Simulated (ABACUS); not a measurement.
# Ru: single-point calculation at one volume of an equation of state (part 2 of 2)

Ru (P6₃/mmc, 2 atoms in the cell); Kohn-Sham DFT of a periodic cell, r2SCAN, SG15 ONCV 1.2 PBE, no spin polarisation (ABACUS 3.10.1); cutoff 1319.75 eV, 7×7×4 k-mesh, fermi-dirac of 0.05 eV. The structure derives from an entry of the Crystallography Open Database. It belongs to a series of runs on one base structure; here: volume scaled by 1.02.

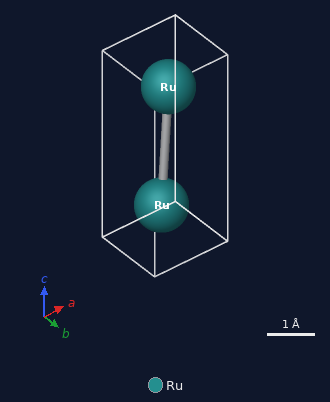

Fig. 1: The input geometry (ball-and-stick view of the cell of the calculation, seen at an oblique angle).

## Log, continued
```
----------------------------------------------------------
     Energy           Rydberg                 eV
----------------------------------------------------------
 E_KohnSham     -377.2670576347      -5132.9816515270
 E_Harris       -377.2403189079      -5132.6178524847
 E_Fermi        1.7108316494         23.2770587508
----------------------------------------------------------

 PW ALGORITHM --------------- ION=   1  ELEC=   5--------------------------------

 Density error is 1.70330177654e-07
                          Error Threshold = 2.55588034209e-08
----------------------------------------------------------
     Energy           Rydberg                 eV
----------------------------------------------------------
 E_KohnSham     -377.2670750564      -5132.9818885606
 E_Harris       -377.2714783085      -5133.0417978788
 E_Fermi        1.7113669216         23.2843415021
----------------------------------------------------------

 PW ALGORITHM --------------- ION=   1  ELEC=   6--------------------------------

 Density error is 7.08576361444e-08
                          Error Threshold = 5.32281805168e-10
----------------------------------------------------------
     Energy           Rydberg                 eV
----------------------------------------------------------
 E_KohnSham     -377.2670758730      -5132.9818996707
 E_Harris       -377.2706817477      -5133.0309601134
 E_Fermi        1.7113323318         23.2838708834
----------------------------------------------------------

 PW ALGORITHM --------------- ION=   1  ELEC=   7--------------------------------

 Density error is 1.14753292844e-09
                          Error Threshold = 2.21430112951e-10
----------------------------------------------------------
     Energy           Rydberg                 eV
----------------------------------------------------------
 E_KohnSham     -377.2670758926      -5132.9818999372
 E_KS(sigma->0) -377.2659967750      -5132.9672177894
 E_Harris       -377.2666949564      -5132.9767170350
 E_band         -10.7310247889       -146.0030825082
 E_one_elec     -67.3134592532       -915.8465979348
 E_Hartree      55.4726731895        754.7444386691
 E_xc           -39.5975733679       -538.7526247767
 E_Ewald        -325.8265582258      -4433.0977515992
 E_entropy(-TS) -0.0021582351        -0.0293642956
 E_descf        0.0000000000         0.0000000000
 E_exx          0.0000000000         0.0000000000
 E_Fermi        1.7112667437         23.2829785129
----------------------------------------------------------

 charge density convergence is achieved
 final etot is -5132.9818999 eV
 EFERMI = 23.282978513 eV

 STATE ENERGY(eV) AND OCCUPATIONS    NSPIN == 1
 1/6 kpoint (Cartesian) = 0.0000 0.0000 0.0000 (2941 pws)
       1       -52.6011      0.0102041
       2       -52.4015      0.0102041
       3       -22.0046      0.0102041
       4       -21.0332      0.0102041
       5       -21.0332      0.0102041
       6       -20.8668      0.0102041
       7       -20.8633      0.0102041
       8       -20.8633      0.0102041
       9        14.8657      0.0102041
      10        16.8817      0.0102041
      11        20.6617      0.0102041
      12        20.6617      0.0102041
      13        20.7995      0.0102041
      14        21.3462      0.0102041
      15        21.3462      0.0102041
      16        21.8434      0.0102041
      17        21.8434      0.0102041
      18        24.4789    4.18263e-13
      19        24.4789    4.18263e-13
      20        24.4887    3.43435e-13

 2/6 kpoint (Cartesian) = -0.052449 0.030282 0.0000 (2990 pws)
       1       -52.5733      0.0612245
       2       -52.3911      0.0612245
       3       -21.9371      0.0612245
       4       -21.1726      0.0612245
       5       -21.0794      0.0612245
       6       -21.0069      0.0612245
       7       -20.8990      0.0612245
       8       -20.8832      0.0612245
       9        15.6079      0.0612245
      10        17.4091      0.0612245
      11        19.8470      0.0612245
      12        20.9034      0.0612245
      13        21.0214      0.0612245
      14        21.2763      0.0612245
      15        21.4340      0.0612245
      16        21.5860      0.0612245
      17        21.9086      0.0612245
      18        22.2411      0.0612245
      19        24.7136    2.29360e-14
      20        27.9721    1.14289e-42

 3/6 kpoint (Cartesian) = -0.10490 0.060563 0.0000 (3018 pws)
       1       -52.5064      0.0612245
       2       -52.3715      0.0612245
       3       -21.7615      0.0612245
       4       -21.4864      0.0612245
       5       -21.3154      0.0612245
       6       -21.1772      0.0612245
       7       -20.9946      0.0612245
       8       -20.9327      0.0612245
       9        17.1098      0.0612245
      10        17.7333      0.0612245
      11        18.9269      0.0612245
      12        19.7775      0.0612245
      13        20.7202      0.0612245
      14        20.9180      0.0612245
      15        21.5404      0.0612245
      16        22.8811      0.0612047
      17        23.1292      0.0585220
      18        23.3576      0.0112447
      19        25.0351    3.70029e-17
      20        31.7099    3.90806e-75

 4/6 kpoint (Cartesian) = -0.15735 0.090845 0.0000 (3038 pws)
       1       -52.4430      0.0612245
       2       -52.3652      0.0612245
       3       -21.7376      0.0612245
       4       -21.5658      0.0612245
       5       -21.5506      0.0612245
       6       -21.2516      0.0612245
       7       -21.1257      0.0612245
       8       -20.9752      0.0612245
       9        17.0822      0.0612245
      10        17.7180      0.0612245
      11        17.7871      0.0612245
      12        20.2561      0.0612245
      13        21.0720      0.0612245
      14        21.1684      0.0612245
      15        21.5876      0.0612245
      16        24.4819    2.36143e-12
      17        24.8787    8.44776e-16
      18        25.1860    1.80816e-18
      19        26.0623    4.42666e-26
      20        31.0305    3.11090e-69

 5/6 kpoint (Cartesian) = -0.052449 0.090845 0.0000 (3002 pws)
       1       -52.5258      0.0612245
       2       -52.3762      0.0612245
       3       -21.8148      0.0612245
       4       -21.3472      0.0612245
       5       -21.2976      0.0612245
       6       -21.1030      0.0612245
       7       -20.9635      0.0612245
       8       -20.9537      0.0612245
       9        16.8567      0.0612245
      10        18.0985      0.0612245
      11        19.1123      0.0612245
      12        19.5127      0.0612245
      13        20.6105      0.0612245
      14        20.8554      0.0612245
      15        21.9050      0.0612245
      16        22.0740      0.0612245
      17        22.5809      0.0612244
      18        23.3072      0.0233356
      19        24.8590    1.25139e-15
      20        30.7864    4.10545e-67

 6/6 kpoint (Cartesian) = -0.10490 0.12113 0.0000 (3016 pws)
       1       -52.4589       0.122449
       2       -52.3649       0.122449
       3       -21.6194       0.122449
       4       -21.6092       0.122449
       5       -21.4850       0.122449
       6       -21.2540       0.122449
       7       -21.0864       0.122449
       8       -21.0399       0.122449
       9        17.8734       0.122449
      10        18.0632       0.122449
      11        18.1516       0.122449
      12        19.6727       0.122449
      13        20.1673       0.122449
      14        21.3193       0.122449
      15        21.3199       0.122449
      16        23.2813      0.0622379
      17        24.3297    9.92055e-11
      18        24.9556    3.62588e-16
      19        25.6762    1.99745e-22
      20        33.3611        0.00000

------------------------------------------------------------------------------------------
 TOTAL-FORCE (eV/Angstrom)
------------------------------------------------------------------------------------------
                       Ru1         0.0000000000         0.0000000000         0.0000000000
                       Ru2         0.0000000000         0.0000000000         0.0000000000
------------------------------------------------------------------------------------------

----------------------------------------------------------------
 TOTAL-STRESS (KBAR)
----------------------------------------------------------------
       -69.6119459297        -0.0000000015        -0.0000000000
        -0.0000000015       -69.6119459240         0.0000000000
         0.0000000000         0.0000000000      -145.3930317638
----------------------------------------------------------------
 TOTAL-PRESSURE: -94.872308 KBAR

 --------------------------------------------
 !FINAL_ETOT_IS -5132.9818999371736936 eV
 --------------------------------------------
```

## Standard output
```
ABACUS v3.10.1Local thread limit: 96

               Atomic-orbital Based Ab-initio Computation at UStc

 dft_functional readin is: MGGA_X_R2SCAN+MGGA_C_R2SCAN
 dft_functional in pseudopot file is: PBE
 Please make sure this is what you need

%%%%%%%%%%%%%%%%%%%%%%%%%%%%%%%%%%%%%%%%%%%%%%%%%%%%%%%%%%%%%%%%%%%%%%%%%%%%%%%%%%%%%%%%%%%%%%%%%%%%%%%%%
 Warning: the number of valence electrons in pseudopotential > 8 for Ru: [Kr] 4d7 5s1
 Pseudopotentials with additional electrons can yield (more) accurate outcomes, but may be less efficient.
 If you're confident that your chosen pseudopotential is appropriate, you can safely ignore this warning.
%%%%%%%%%%%%%%%%%%%%%%%%%%%%%%%%%%%%%%%%%%%%%%%%%%%%%%%%%%%%%%%%%%%%%%%%%%%%%%%%%%%%%%%%%%%%%%%%%%%%%%%%%

 UNIFORM GRID DIM        : 36 * 36 * 54
 UNIFORM GRID DIM(BIG)   : 36 * 36 * 54
func,idMGGA_X_R2SCAN 497
func,idMGGA_C_R2SCAN 498
 ---------------------------------------------------------
 Self-consistent calculations for electrons
 ---------------------------------------------------------
 SPIN    KPOINTS         PROCESSORS  THREADS
 1       24              4           4
 ---------------------------------------------------------
 Use plane wave basis
 ---------------------------------------------------------
 ELEMENT NATOM       XC
 Ru      2
 ---------------------------------------------------------
 Initial plane wave basis and FFT box
 ---------------------------------------------------------
 -------------------------------------------
 SELF-CONSISTENT :
 -------------------------------------------
 START CHARGE      : atomic
 ITER       ETOT/eV          EDIFF/eV         DRHO         DKIN
 DA1     -5.13228115e+03   0.00000000e+00   6.9828e-02   4.1929e-01
 DA2     -5.13286524e+03  -5.84095270e-01   6.4391e-03   1.7803e-01
 DA3     -5.13297953e+03  -1.14290067e-01   7.1244e-05   1.6149e-04
 DA4     -5.13298165e+03  -2.11701466e-03   8.1788e-06   9.2924e-03
 DA5     -5.13298189e+03  -2.37033613e-04   1.7033e-07   1.8229e-03
 DA6     -5.13298190e+03  -1.11100819e-05   7.0858e-08   4.1289e-05
 DA7     -5.13298190e+03  -2.66514800e-07   1.1475e-09   3.5664e-05
----------------------------------------------------------------
 TOTAL-STRESS (KBAR)
----------------------------------------------------------------
       -69.6119459297        -0.0000000015        -0.0000000000
        -0.0000000015       -69.6119459240         0.0000000000
         0.0000000000         0.0000000000      -145.3930317638
----------------------------------------------------------------
 TOTAL-PRESSURE: -94.872308 KBAR
```

The run was set up as follows.

## Input
```
INPUT_PARAMETERS
suffix              Ru
calculation         scf
basis_type          pw
pseudo_dir          ./
symmetry            1
dft_functional      MGGA_X_R2SCAN+MGGA_C_R2SCAN
ecutwfc             97
pseudo_rcut         10
nspin               1
nbands              20
ks_solver           dav
smearing_method     fd
smearing_sigma      0.00367493
scf_thr             1e-08
scf_nmax            100
mixing_type         broyden
mixing_beta         0.7
cal_force           1
cal_stress          1
mixing_tau          1
kpar                4
```

## File STRU
```
ATOMIC_SPECIES
Ru 101.0700 Ru_ONCV_PBE-1.2.upf

LATTICE_CONSTANT
1.8897261246

LATTICE_VECTORS
2.7237197275 0.0000000000 0.0000000000
-1.3618598638 2.3588104769 0.0000000000
0.0000000000 0.0000000000 4.3102577801

ATOMIC_POSITIONS
Cartesian

Ru
0.0
2
1.3618598639 0.7862701589 3.2326933351 1 1 1
-0.0000000002 1.5725403180 1.0775644450 1 1 1
```

## File KPT
```
K_POINTS
0
Gamma
7 7 4 0 0 0
```

Launch command:
```bash
OMP_NUM_THREADS=1 mpirun -np 4 abacus > log
```

## Results in brief

- outcome: converged
- space group (tolerance 0.01 Å): P6₃/mmc (194)
- electrons treated: 32
- free energy: −5132.9819 eV
- Fermi energy: 23.283 eV
- gap on the k-point mesh: none (metallic)
- pressure: −9.49 GPa
- largest force (length of the vector): under 0.001 eV/Å
- hardware: 4 threads of AMD EPYC (Zen 4), 16 GiB of memory available, shared host
